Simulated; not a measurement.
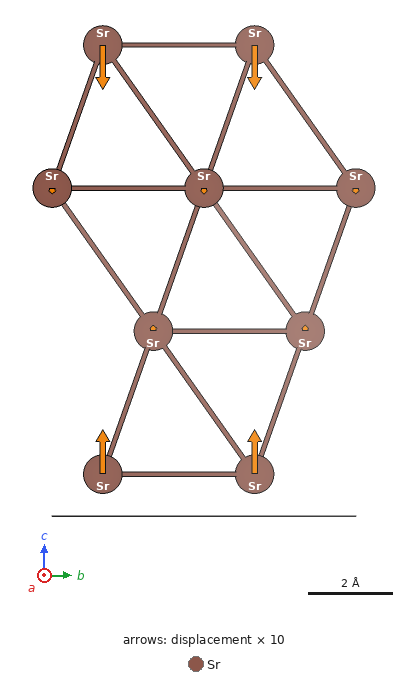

A relaxation of a slab of composition Sr (cut from the Fm-3m phase). The starting structure is drawn; orange arrows show the displacements, magnified 10 times.

The picture is a ball-and-stick view of the 1 × 2 repeat of the cell, outlined in the plane, without the vacuum, seen along the a axis.

Case: (1 1 1) slab, atoms relaxed. The slab is the (1 1 1) face of Sr.

Level of theory: DFT PBEsol, scalar-relativistic, plane waves, PAW.

The input:
```yaml
crystal:
  lattice:
    - [4.1831297288, 0.0, 0.0]
    - [-2.0915648644, 3.6226966124, 0.0]
    - [0.0, 0.0, 25.2465333634]
  atoms:
    - { symbol: Sr, position: [0.6666666667, 0.3333333333, 0.2970704885] }
    - { symbol: Sr, position: [0.3333333333, 0.6666666667, 0.4323568295] }
    - { symbol: Sr, position: [0.0, 0.0, 0.5676431705] }
    - { symbol: Sr, position: [0.6666666667, 0.3333333333, 0.7029295115] }
basis:
  ecutwfc: 420
kpoints:
  mp_grid: { grid: [9, 9, 1] }
hamiltonian:
  xc: pbesol
scf:
  occupations: { method: gaussian, width: 0.1 }
output:
  forces: true
  eigenvalues: true
relax:
  adjacent_minimum: "off"
  f_tol: 0.02
  max_steps: 60
efield:
  axis: 3
  dipole_correction: true
```

What did the optimiser do to the structure, and how much energy did it gain?

Answer. The largest moves relative to the structure's centre, 0.11 Å, are those of Sr1 and Sr4. Sr4 goes along the normal (−c). The cell doesn't change. Near-neighbour distances that change, for instance: Sr1–Sr2 4.183 → 4.108 Å, Sr2–Sr3 4.183 → 4.158 Å. After 2 geometry steps the energy has fallen by 9.0 meV per cell of the calculation. Largest force component: 0.078 eV/Å at the start, 0.011 eV/Å at the end.

Time and hardware: the PBEsol relaxation behind this (4 atoms in its input) took 30 s of wall time on one thread (processor not recorded). The program was a development build.
